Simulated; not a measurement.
# Single-point calculation, with input and output: Al₈Ga₂₄N₃₂O (part 1 of 2)

System: Al₈Ga₂₄N₃₂O (defect cell, 65 atoms in the cell).
Method: DFT PBE, scalar-relativistic, plane waves, PAW, spin-polarised.

The structure derives from a Materials Project entry.

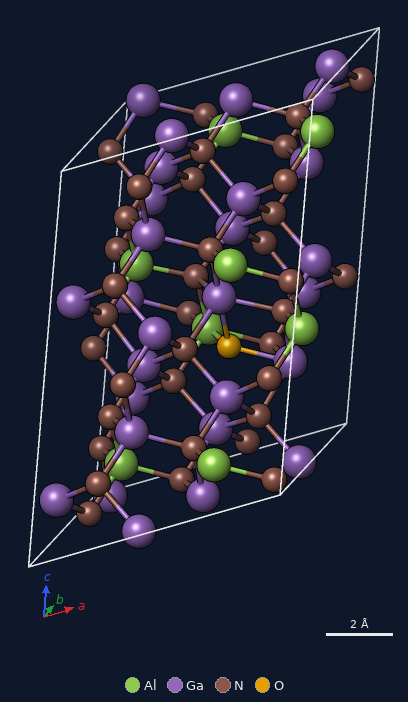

Fig. 1: The structure (ball-and-stick view of the cell of the calculation, seen slightly off an axis).

Results in brief:

```csv
quantity,value
outcome,converged
electrons treated,502
free energy,−107984.2202 eV
Fermi energy,9.392 eV
gap on the k-point mesh,0.20 eV
net moment of the cell,0.00 μB
integrated absolute moment,1.72 μB
largest force (length of the vector),0.053 eV/Å
hardware,"8 threads of Arm Neoverse V2, 24 GiB of memory available, shared host"
wall time,1.9 min (CPU time 15 min)
peak memory,8.4 GiB
```

Notes on the run: no lower state was ruled out. The k-point mesh may be coarse for a cell of this size, so the results may not be converged.

The input:
```yaml
crystal:
  lattice:
    - [5.141872, -3.167078, 5.483653]
    - [5.149307, -3.167078, -5.483653]
    - [10.29118, 6.334155, -1.0e-06]
  atoms:
    - { symbol: Al, position: [0.2098048062, 0.5402768323, 0.1248919088] }
    - { symbol: Al, position: [0.7092492322, 0.045677072, 0.120984233] }
    - { symbol: Al, position: [0.9621094399, 0.2876454905, 0.3754136476] }
    - { symbol: Al, position: [0.458760917, 0.7836653025, 0.3785645915] }
    - { symbol: Al, position: [0.7093434937, 0.0427204391, 0.625868212] }
    - { symbol: Al, position: [0.2041484772, 0.5397417244, 0.6301761874] }
    - { symbol: Al, position: [0.4578249877, 0.7921758551, 0.8765907012] }
    - { symbol: Al, position: [0.9585018487, 0.289786957, 0.8739713757] }
    - { symbol: Ga, position: [0.1586633122, 0.8374617659, 0.2480617281], spin: 0.01 }
    - { symbol: Ga, position: [0.6673419052, 0.3346220164, 0.2478210671] }
    - { symbol: Ga, position: [0.9194304656, 0.5831701399, 0.5011404703] }
    - { symbol: Ga, position: [0.4169351844, 0.0767979688, 0.5007657481], spin: -0.01 }
    - { symbol: Ga, position: [0.6681330997, 0.3327881129, 0.7490624947] }
    - { symbol: Ga, position: [0.1682528192, 0.8325951151, 0.7492291973] }
    - { symbol: Ga, position: [0.4169362542, 0.0824985841, 0.9995987533] }
    - { symbol: Ga, position: [0.923683014, 0.5814556923, 0.9921751794] }
    - { symbol: Ga, position: [0.5416756647, 0.7071966658, 0.1241381036] }
    - { symbol: Ga, position: [0.0393041595, 0.2110893894, 0.1235287419] }
    - { symbol: Ga, position: [0.2887939723, 0.4577340951, 0.3743753048] }
    - { symbol: Ga, position: [0.7910824765, 0.9620224697, 0.3778770821] }
    - { symbol: Ga, position: [0.0413398004, 0.2087615638, 0.6242634327] }
    - { symbol: Ga, position: [0.5394238199, 0.7099277721, 0.6293327288] }
    - { symbol: Ga, position: [0.7899085506, 0.9585966225, 0.8744806612] }
    - { symbol: Ga, position: [0.2920369325, 0.4582549137, 0.8743755573] }
    - { symbol: Ga, position: [0.334423258, 0.1642357043, 0.2499575506] }
    - { symbol: Ga, position: [0.8343895353, 0.6615527759, 0.2469253208] }
    - { symbol: Ga, position: [0.0846541016, 0.9151416343, 0.5008879438] }
    - { symbol: Ga, position: [0.5817043039, 0.4218092023, 0.4997781508] }
    - { symbol: Ga, position: [0.8312080392, 0.6681300348, 0.7497964131] }
    - { symbol: Ga, position: [0.3339921889, 0.167180665, 0.7493736121] }
    - { symbol: Ga, position: [0.5839914433, 0.4182241926, 0.9986387179] }
    - { symbol: Ga, position: [0.0827199713, 0.9177533598, 0.9980806633] }
    - { symbol: "N", position: [0.0748779823, 0.734295961, 0.15285141], spin: 0.02 }
    - { symbol: "N", position: [0.5750404458, 0.2352947195, 0.1532637755], spin: -0.01 }
    - { symbol: "N", position: [0.8367379481, 0.4791374406, 0.4076579742], spin: 0.12 }
    - { symbol: "N", position: [0.3261106976, 0.9805254506, 0.404686454], spin: -0.01 }
    - { symbol: "N", position: [0.5758568568, 0.235262458, 0.6543856675] }
    - { symbol: "N", position: [0.0725937708, 0.7343172306, 0.6566902207], spin: 0.01 }
    - { symbol: "N", position: [0.325080104, 0.9850308586, 0.9048839864] }
    - { symbol: "N", position: [0.8261904947, 0.4826569652, 0.9013724232] }
    - { symbol: "N", position: [0.4419354428, 0.6160490388, 0.0289002492] }
    - { symbol: "N", position: [0.9424461023, 0.117273999, 0.0278249501] }
    - { symbol: "N", position: [0.1931921735, 0.3638706214, 0.2783424558] }
    - { symbol: "N", position: [0.6967436369, 0.8844153991, 0.2763800643], spin: -0.26 }
    - { symbol: "N", position: [0.9434091386, 0.1141200034, 0.5298178439], spin: 0.01 }
    - { symbol: "N", position: [0.4309797748, 0.6173600593, 0.5444408581], spin: 0.04 }
    - { symbol: "N", position: [0.6903936201, 0.8669137632, 0.7798534721] }
    - { symbol: "N", position: [0.1906296875, 0.3634892066, 0.7816796628] }
    - { symbol: "N", position: [0.2366010808, 0.0737121289, 0.1541350284], spin: 0.01 }
    - { symbol: "N", position: [0.7465573101, 0.5701642923, 0.1426390826], spin: 0.03 }
    - { symbol: "N", position: [0.9875592492, 0.823194757, 0.4060637082], spin: 0.01 }
    - { symbol: "N", position: [0.4850801304, 0.3150946824, 0.4053732861], spin: -0.1 }
    - { symbol: "N", position: [0.7383111237, 0.5726815372, 0.6552621037] }
    - { symbol: "N", position: [0.2388974701, 0.0718281343, 0.6547585367] }
    - { symbol: "N", position: [0.4893876488, 0.3217001299, 0.9043960549] }
    - { symbol: "N", position: [0.9888019442, 0.8235064362, 0.903078924] }
    - { symbol: "N", position: [0.3544422737, 0.7016972483, 0.278794096], spin: 0.14 }
    - { symbol: "N", position: [0.8668413627, 0.2013599547, 0.2824738255], spin: -0.03 }
    - { symbol: "N", position: [0.1182954825, 0.4491948756, 0.5341937252], spin: 0.02 }
    - { symbol: "N", position: [0.6170846615, 0.9496082186, 0.53527313] }
    - { symbol: "N", position: [0.866741782, 0.198333524, 0.7820869083] }
    - { symbol: "N", position: [0.3647862958, 0.6999830028, 0.78652816], spin: 0.01 }
    - { symbol: "N", position: [0.6161349105, 0.9489415974, 0.0328423262] }
    - { symbol: "N", position: [0.1189234133, 0.4493704538, 0.0318811848] }
    - { symbol: O, position: [0.591733081, 0.6087354064, 0.3398213042], spin: 0.01 }
magnetization:
  spin_polarized: true
basis:
  ecutwfc: 420
  fft_grid_basis: typed
kpoints:
  mp_grid: { grid: [2, 2, 1] }
hamiltonian:
  xc: pbe
  pseudopotentials: { kind: paw }
scf:
  occupations: { method: gaussian, width: 0.05 }
  n_extra_bands: 23
output:
  forces: true
  stress: false
  eigenvalues: true
  bader: false
  write_density: false
  volumetric_format: npy
  populations: true
  band_densities:
    - { e_range: [-0.7, -0.09] }
    - { e_range: [0.09, 0.7] }
    - { e_range: [0.07, 0.27] }
  dos:
    e_range: [-30, 8]
    de: 0.02
    method: { smearing: { sigma: 0.03, scheme: gaussian } }
    projected: { site_lists: { Al: [Al], Ga: [Ga], "N": ["N"], O: [O] } }
checkpoint:
  read: start.run
  write: ck
  compress: false
  write_wavefunctions: false
  write_every: 100000
```

Command:
```bash
dft run input.yaml --threads 8 --pin off --max-ram 16384MiB --backend cpu --events-out ev --progress --plain --runs-dir out
```

Log:
```
Warning: the band count 274 (scf.n_extra_bands) hosts the net moment |M| = 0.0200 μB (N_el = 502) but caps the reachable moment at 2·n_bands − N_el = 46.0000 μB, below the 317 bands that the automatic rule leaves for it — a moment growing past the seed, or the majority channel's smearing tail, pins there with fewer empty majority states than that count leaves; raise or omit scf.n_extra_bands unless the cap is intended
Warning: checkpoint.read: spin seed differs: saved e983e3709034…, current 7308e6165f2e…; the loaded state replaces the seed-built initial guess (but the starting_ns of a DFT+U solve that opens without the state's occupation matrices), so the run may converge into the producing seed's basin, or, where the symmetry group that follows from this deck's starting moments and starting_ns does not hold the saved magnetisation, lose that magnetisation at its first build. Where atoms have moved since the state was saved, this difference can also decide whether moments are moved with them. A self-consistent run of this deck without the state starts from its starting moments and, under a DFT+U term, its starting_ns
scf.n_extra_bands = 23 over 251 filled bands (N_el = 502.0): the run solves 274 bands
Engine: dft, aarch64-unknown-linux-gnu
Pseudopotentials: kind: paw
Pseudopotential: Al, paw, valence charge 3, recommended cutoff 420 eV (normal), Al.paw
Pseudopotential: Ga, paw, valence charge 13, recommended cutoff 420 eV (normal), Ga.paw
Pseudopotential: N, paw, valence charge 5, recommended cutoff 420 eV (normal), N.paw
Pseudopotential: O, paw, valence charge 6, recommended cutoff 420 eV (normal), O.paw
Functional definition: PBE
  parameter kappa = 0.804
  parameter beta = 0.06672455060314922
  exchange = pbe_x(kappa = kappa, mu = beta*pi^2/3)
  correlation = pbe_c(beta = beta)
Crystal: 65 atoms, lattice volume = 714.914 Å³
Basis set: ecut = 420 eV, 14013 PW (Γ), exchange–correlation on 120×120×162 points (8 copies of the dense FFT grid, shifted against one another)
Bands: 274, of which v1, the nominal top of the filled ones, is band 251 counted from 1 (250 counted from 0)
Symmetry: 1 space group operations
Space group: P1 (ITA 1), of the structure as read, at distance tolerance 8.9e-5 Å
Magnetic group: BNS 1.1 (UNI 1), of the structure as read, at distance tolerance 8.9e-5 Å
k-points: 4
Non-local potential: Al, projectors of the file, l = 0: 2, l = 1: 2, l = 2: 1
Non-local potential: Ga, projectors of the file, l = 0: 2, l = 1: 2, l = 2: 3, l = 3: 1
Non-local potential: N, projectors of the file, l = 0: 2, l = 1: 2, l = 2: 1
Non-local potential: O, projectors of the file, l = 0: 2, l = 1: 2, l = 2: 1
PAW form: soft (Blöchl's): semilocal exchange-correlation on the pseudo side does not see the compensation charge
PAW one-centre angular grid: Al, 110 points (default); XC on 64 Gauss nodes
PAW one-centre angular grid: Ga, 590 points (default); XC on 64 Gauss nodes
PAW one-centre angular grid: N, 110 points (default); XC on 64 Gauss nodes
PAW one-centre angular grid: O, 110 points (default); XC on 64 Gauss nodes
Initial density: read from a saved state, or passed on in memory by an earlier SCF of this step, an earlier step, the calling program or the single point that the run made first
Stability of the state it starts from, as read at its close in the collinear treatment: not read negative (Ritz values of 1 − χ₀K, real part plus size of imaginary part, from 0.34 to 0.42, by its mixing steps under no symmetry); its run was given moments
Starting moments: Σ|m| = 0.86 μB on 19 of 65 sites; this step starts from the density that it was given
Initial wavefunctions: pseudopotential atomic-orbital guess
Functional: x = pbe(κ = 0.804, μ = 0.2195149727645171), c = pbe(β = 0.06672455060314922)
iter 1 solved again at ethr=3.91e-8 eV; its pass at ethr=3.10e-3 eV (dr2=1.96e-4 eV) is discarded
SCF iter   1: F=—  HF=-107984.220161 eV  |F-HF|=—  |Δ(HF+E_count)|=         —  Δρ=8.66e-7 (↑6.31e-7 ↓8.66e-7)  dr2=1.69e-8  dr2_m=6.75e-10  M=-0.000 μB ∫|m|=1.685 μB  β_m=0.30  ethr=3.91e-8  ⟨swp⟩=3.6  Hψ=15206  notcnv=0
eigensolver tolerance schedule: the retry pair's looser diagonalisation over-reported the residual by 11592.77 of it (diagonalisation noise at 0.17 of the residual, at the tolerance the schedule requests for it); recorded, not acted on — ethr = c·dr2/N_el stays at c = 1.0e-1
preconditioner: auto → Resta (q_TF=auto, 2.572 Å⁻¹)  ε∞=5.7  [insulator: Δε(μ)=0.204 eV  Ē_g=14.392 eV  σ=0.050 eV  W_gap=1.00  n_scr=206 (ndim 8)  ℏωp=31.1 eV  f_vac=0.001  D(μ)=0.10/eV (n_scr^D=0)  ε∞_Penn≈5.7]
spin=Collinear: Resta preconditioning applied to the charge; magnetization (m = ρ↑ − ρ↓) channel mixes plain (no charge-response kernel on spin).
SCF iter   2: F=—  HF=-107984.220200 eV  |F-HF|=—  |Δ(HF+E_count)|=   3.84e-5  Δρ=4.08e-7 (↑3.44e-7 ↓4.08e-7)  dr2=2.77e-9  dr2_m=3.68e-10  M=-0.000 μB ∫|m|=1.685 μB  β_m=0.38  ethr=3.37e-12  ⟨swp⟩=6.8  Hψ=7898  notcnv=0
SCF iter   3: F=-107984.220200 eV  HF=-107984.220200 eV  |F-HF|=8.29e-10  |Δ(HF+E_count)|=  9.17e-10  Δρ=2.54e-7 (↑2.41e-7 ↓2.54e-7)  dr2=9.38e-10  dr2_m=2.04e-10  M=-0.000 μB ∫|m|=1.685 μB  ethr=1.00e-12  ⟨swp⟩=1.0  Hψ=4431  notcnv=0
SCF 1 converged in 3 iterations: F = -107984.220200 eV  dr2 = 9.38e-10
  greatest PAW one-centre occupation: 0.996 electrons in one spin orbital (limit 2), on the Ga atom at site 25 (counted from 0), in its partial waves of l = 2
NSCF: frozen V_eff on 4 k-points
SCF converged after 3 iterations
Magnetization: -0.0001 μB (251.0000 up, 251.0000 down)
Absolute magnetization: 1.7187 μB (∫|ρ↑−ρ↓|, with the PAW one-centre terms)
Spin contamination: 0.9401 ħ² per cell (⟨S²⟩ above its minimum at these occupations)
Per-site moments (μB) at R_I (Å): [(-6.892954569601052e-5, 0.7807152143318956), (-0.00277281176854847, 0.7735736685371525), (0.0008680646516798779, 0.7686706966068091), (0.00026039633495544937, 0.7427985733128444), (8.938217138098551e-5, 0.777718420778037), (0.0008624156435123353, 0.7615997837108665), (0.0001515127830441049, 0.7755195734499353), (-5.930663852771638e-5, 0.7754414297406694), (0.00852646960270285, 0.7928788159411219), (0.0003139637610570245, 0.8030457251824679), (0.001771531624780893, 0.7946785501894957), (-0.005319981638858321, 0.7940347319409539), (-0.00011354525494827134, 0.7982947974077114), (-0.00010521959177290857, 0.7955459957690286), (5.793288506527573e-5, 0.7992738199173444), (0.0013668877197190712, 0.7788177471524037), (-0.00021060125018953016, 0.8052281415361133), (0.00047547897809053255, 0.7993416945178565), (-5.647659842081094e-5, 0.8048893490985185), (-0.0035058233211067297, 0.7959838955799979), (-2.748443460144377e-5, 0.7992772504217417), (0.0006305451220500142, 0.7888843238393077), (6.065388176047181e-5, 0.7978172224123665), (6.073034065351535e-5, 0.7974929482033548), (0.00021113142917966862, 0.8033562975237014), (-0.002816571099263219, 0.7960968034083525), (5.5854528027666504e-5, 0.8018024481013631), (0.0004945476528684876, 0.8110801448028365), (0.0002936742935673418, 0.7996328365585708), (-1.4205486903760986e-5, 0.8036072692681046), (-0.0008631186633074881, 0.8033795007920507), (0.00043000942058487484, 0.8026880251872192), (0.018787710403897696, 0.7832683877753812), (-0.013305402201687883, 0.7757510317976506), (0.11931415216652075, 0.7686706966068091), (-0.013546617007423743, 0.785586243172946), (-0.00012876556894464723, 0.777718420778037), (0.005239797551312707, 0.7780134607346925), (0.0010469391180816519, 0.7772177964114806), (0.0047819922868113695, 0.7754414297406694), (-0.003055324123572574, 0.7806035301813896), (-0.004601762071339181, 0.7799880760680388), (0.003164119985695275, 0.7806703598003095), (-0.2563160519468761, 0.7735736685371525), (0.0052627420115113534, 0.7824426220913218), (0.04481632169412793, 0.7615997837108665), (0.0006803647086214371, 0.7834137155696521), (0.0022815577702121853, 0.777821017274058), (0.0067916880739933546, 0.7940082327242809), (0.025837111116200996, 0.7788177471524037), (0.009460056372942513, 0.7949261398626946), (-0.09916747928032751, 0.7940347319409539), (-0.0009095678343956515, 0.7975362673018448), (-0.003216858820356678, 0.7970049779904684), (-0.001129030003023471, 0.7974929482033548), (0.004925151614276673, 0.7955459957690286), (0.14303716813581743, 0.7928788159411219), (-0.0317225459598979, 0.7801689145388997), (0.015224445709611059, 0.7822184026434862), (-0.0030168089603829673, 0.7780695011368872), (0.00019647587791996667, 0.778940861096387), (0.007374069107015868, 0.7755195734499353), (-0.000239745361353501, 0.7773897737696696), (0.0031091210001559172, 0.7807152143318956), (0.008758198617666167, 0.7427985733128444)]
Free energy (F): -107984.220200 eV
Harris-Foulkes:  -107984.220200 eV  (|F-HF|=8.29e-10)
Internal energy: -107984.220071 eV  (E = F + TS)
E sigma→0 (E₀):  -107984.220136 eV
Entropy (-TS):   -0.000128 eV (-0.002 meV/atom)
Fermi energy:    9.392164 eV
--- Per-component energies (eV) ---
  E_band       = -42.028707
  E_kinetic    = 7395.832504
  E_local      = -53027.861171  (includes V_loc(G=0)·N_el)
  E_nonlocal   = 11883.838567
  E_hartree    = 24306.160399
  E_xc         = -3982.411151
  E_vxc        = -4181.214114  (∫ρ·V_xc dr)
  E_paw        = -55811.846160  (= ΣΔE_a)
  E_vpaw       = -10724.949455  (= ΣTr[D̂ρ^β])
  E_aug_tail   = 0.003365  (compensation charges beyond the density's cutoff)
  E_ewald      = -38747.936424
  E_smearing   = -0.000128  (= −TS)
  E_closure    = 0.000000  (closes the sum)
  Σ components = -107984.220200   (vs F -107984.220200, Δ=0.00e0)
```
